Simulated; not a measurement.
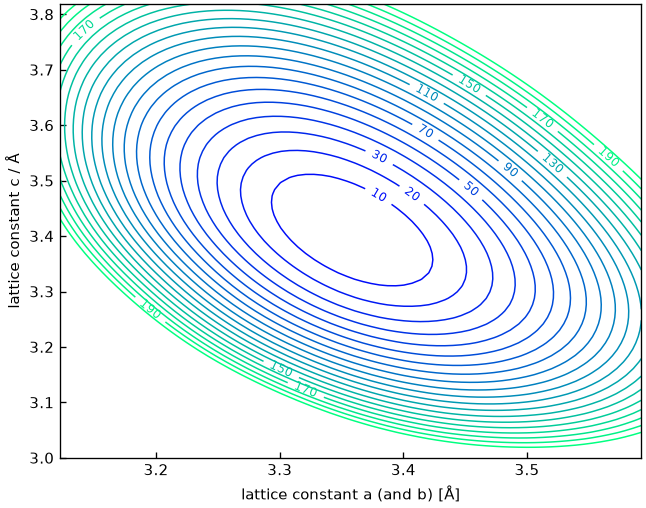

Energy landscape of HfS (P-6m2, No. 187; 2 atoms in the cell). 
- The energy is mapped over the lattice constants a and c of the conventional cell.
- Coordinates scanned: (1) lattice constant a (and b); (2) lattice constant c.
- Nothing is relaxed (symmetry fixes all fractional coordinates).
- The grid has 7 × 7 points.
- Energies are in meV/atom, from the lowest grid point.
- Theory: DFT PBEsol, scalar-relativistic, plane waves, PAW. Settings: cutoff 420 eV, k-mesh 15×15×14 in the order of the run's cell vectors, gaussian smearing 0.15 eV, no spin polarisation.

The picture shows contour lines labelled in meV/atom (none above 200). Between grid points the surface is interpolated. 

> Where are the wells?

The lowest grid point is at lattice constant a (and b) = 3.357 Å, lattice constant c = 3.409 Å. No other kind of well shows on this grid. The highest grid point, lattice constant a (and b) = 3.122 Å, lattice constant c = 3.000 Å, lies 853 meV/atom above the lowest. Round the minimum the valley is somewhat tilted: raising lattice constant a (and b) shifts the best value of lattice constant c downwards (coupling k₁₂/√(k₁₁k₂₂) about 0.5).

The values on the grid:

| lattice constant c ↓, lattice constant a (and b) → | 3.122 | 3.201 | 3.279 | 3.357 | 3.436 | 3.514 | 3.592 |
| --- | --- | --- | --- | --- | --- | --- | --- |
| 3.818 | 213 | 158 | 149 | 181 | 246 | 339 | 454 |
| 3.682 | 164 | 91 | 68 | 86 | 140 | 223 | 330 |
| 3.546 | 160 | 65 | 22 | 23 | 62 | 132 | 227 |
| 3.409 | 213 | 89 | 21 | 0 | 19 | 72 | 153 |
| 3.273 | 335 | 176 | 76 | 28 | 23 | 56 | 120 |
| 3.136 | 541 | 339 | 203 | 123 | 91 | 100 | 144 |
| 3.000 | 853 | 602 | 423 | 306 | 243 | 225 | 246 |

Each point was launched as `dft run input.yaml --threads 1 --pin off --max-ram 2048MiB --backend cpu --events-out ev --progress --plain --runs-dir out`. The whole map (49 points run) took 11 min on 1 thread of Arm Neoverse V2, with other jobs on the host.

PAW datasets: the set soft_1.
